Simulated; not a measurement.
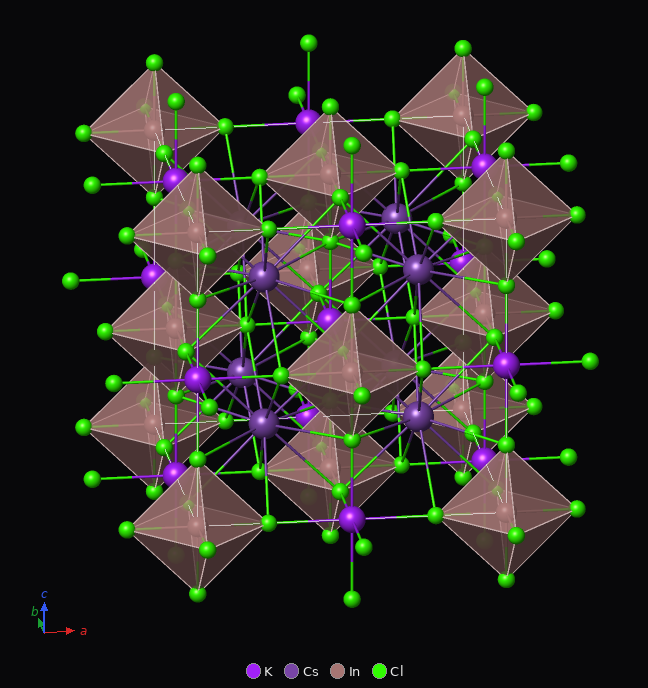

Shown here is a polyhedral view of the crystal, taken from a general direction. The wireframe shows the conventional unit cell. Some neighbours outside the box are added.

Connected in the drawing: Cl–Cs up to 4.50 Å, Cl–In up to 3.17 Å, Cl–K up to 3.82 Å (cut-off distances).

The composition is Cs₂KInCl₆.

Question: Give the prototype.

Answer: Double perovskite (elpasolite, K₂NaAlF₆ type).

Question: How many neighbours does In have, and of what kind?

Answer: Six Cl in an octahedral arrangement.

Question: What is Cs bonded to?

Answer: Twelve Cl in a distorted cuboctahedral arrangement.

Question: What extended units do the bonds make?

Answer: With all bonds counted the structure is a three-dimensional framework. Leaving out the bonds to Cs and K, what remains is separate InCl6 groups.

Question: What polyhedra appear, and what do they share?

Answer: The polyhedra are InCl6 octahedra; they share no atoms with one another.

The structure was taken from a structure listed in the Materials Project. Earlier steps of the study may have refined or changed the cell and positions. The program was used for an electronic-structure calculation on it.

Run time: the PBE single point behind this (10 atoms in its input) took 3.9 s (wall time) on 2 threads (processor not recorded). Command: `dft run input.yaml --threads 2 --pin off --max-ram 2662MiB --backend cpu --events-out ev --progress --plain --runs-dir out`. The program was a development build.
